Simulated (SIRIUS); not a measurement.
System: CaMn₂P₂, space group P-3m1, 5 atoms in the cell.

```
Mn Ca P
1.0
     3.79455    0.00000    0.00000
    -1.89728    3.28618    0.00000
     0.00000    0.00000    6.78174
Mn Ca P
2 1 2
Direct
  0.66667 0.33333 0.38335
  0.33333 0.66667 0.61665
  0.00000 0.00000 0.00000
  0.33333 0.66667 0.28199
  0.66667 0.33333 0.71801
```

Method: PBE, all-electron FP-LAPW (Koelling-Harmon valence), collinear spin, ferromagnetic start, no spin-orbit coupling, 6×6×3 k mesh, Fermi-Dirac smearing of 0.05 eV (SIRIUS 7.12.0).

What does the calculation give for the electronic structure? The path is Γ–M–K–Γ–A–L–H–A.

A metal: 4 spin-up and 2 spin-down bands cross the Fermi level along this path. Bands cross the Fermi level on Γ–M, M–K, K–Γ, A–L, L–H and H–A, and not on Γ–A. At A the nearest levels lie 0.58 eV below and 0.54 eV above the Fermi level.

The run ends ferromagnetic, with 3.73 μB a cell. The magnetic state is the one that this start led to; another may lie lower. The k mesh is thin for a metal, so its Fermi level is uncertain by some hundredths of an eV. The cell is a database's computed one.

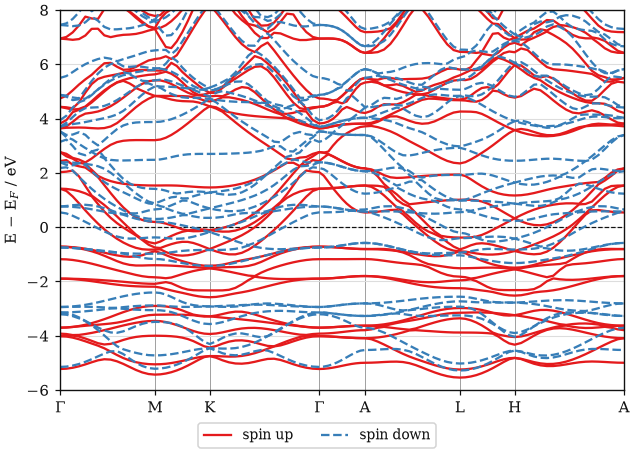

Band structure. Energies are counted from the Fermi level. The path runs straight from each named point to the next.

Timing: the PBE band structure behind this (5 atoms in its input) took 8.1 min of wall time on one thread of Arm Neoverse V2. The host was shared with other jobs, which can slow a run.
